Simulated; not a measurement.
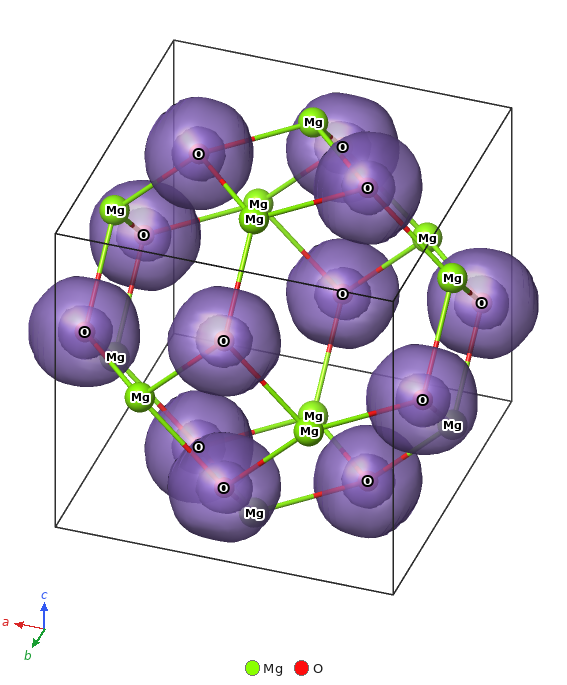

The picture shows: MgO. Isosurface of the electron localisation function at 0.75 (purple), seen at an oblique angle. Only the valence region is drawn (cores and ρ < 0.01 e/Å³ removed). Sticks mark near contacts.

Space group Pm-3n; a cell that goes back to a database of computed crystals (as listed there, or changed since), not necessarily the ambient phase; computed pressure about −4 GPa in this cell.

Level of theory: DFT PBEsol, plane waves, PAW.

The calculation's input:

```
crystal:
  lattice:
    bravais: cubic
    a: 5.640578
  space_group: 223
  atoms:
    - { symbol: Mg, position: [0.25, 0.0, 0.5] }
    - { symbol: O, position: [0.25, 0.5, 0.0] }
basis:
  ecutwfc: 550.0
kpoints:
  mp_grid:
    grid: [4, 4, 4]
hamiltonian:
  xc: pbesol
  dispersion: d3bjatm
scf:
  occupations:
    method: fixed
output:
  write_density: true
  write_potential: true
  volumetric_format: npy
  elf: true
  stress: true
  cutoff_correction: 756.0
```

Command:

```sh
python mgo_scf.py
```

Below, planes, directions and counts refer to the conventional cell (a = 5.64 Å, b = 5.64 Å, c = 5.64 Å, α = 90.00°, β = 90.00°, γ = 90.00°).

Question: Where are the electrons localised?

Answer: The ELF exceeds this value in six regions wrapped around O (the valence shell of each), counted in one cell of 12 atoms. Any copies at cell faces, edges or corners count once. Along the contacts the grid gives the following. Mg–O (1.99 Å): the ELF peaks at about 0.85 in the valence shell of O, 0.6 Å from its nucleus, and is about 0.35 at the midpoint: an ionic contact with no shared pair.

The run behind this (12 atoms in its input) took 13 s on one thread of Arm Neoverse V1. The host was shared, so the time is rough. The program was a development build.
